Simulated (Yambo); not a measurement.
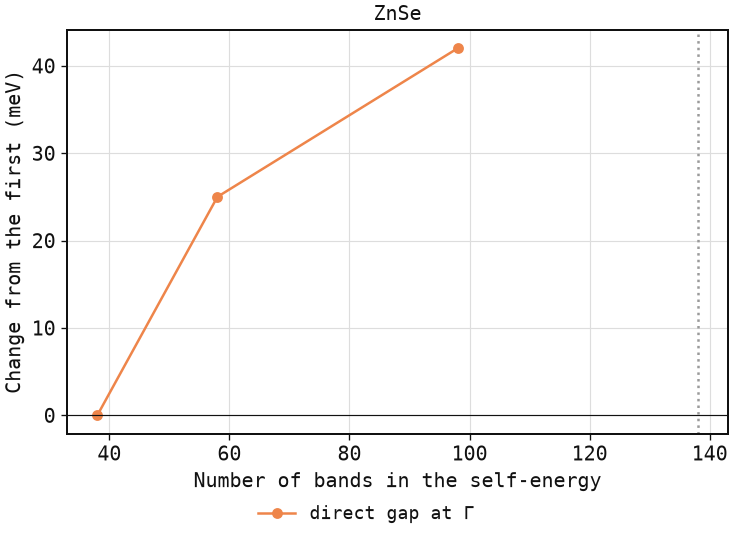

G0W0 gaps of zincblende ZnSe, space group F-43m, 2 atoms in the primitive cell (cubic a = 5.668 Å) as the number of bands in the self-energy is raised, all else fixed. Method: LDA, PseudoDojo 0.4.1 SR LDA standard, no spin polarisation, no spin-orbit coupling, 4×4×4 k mesh, 1170 eV cutoff, fixed occupations (Yambo 5.3.0).

```csv
number of bands in the self-energy,direct gap at Γ (eV)
38,2.463
58,2.488
98,2.505
```

**Estimate the values at 138 (dotted line), and the limit.**

Lines in 1/N (N being the number of bands in the self-energy) through the last three points give 2.513 eV for the direct gap at Γ. The run gives 2.519 eV. The same form through the last three runs, this one included, points to 2.54 eV in the limit of this setting.

The k mesh is coarse (spacing up to 0.48 Å⁻¹), so the values aren't converged. The potentials hold a filled d shell without the s and p states of that shell, which can shift GW gaps by tenths of an eV, either way. Spin-orbit coupling is left out, which matters for Se. The settings that aren't varied aren't converged either.

Cost: 4 timed runs behind this (inputs of 2 atoms) needed 23 to 69 s of wall time each, on one thread of Intel Xeon 6975P-C (Granite Rapids). The hosts were shared with other jobs, which can slow a run. The ground-state runs before Yambo's aren't counted.
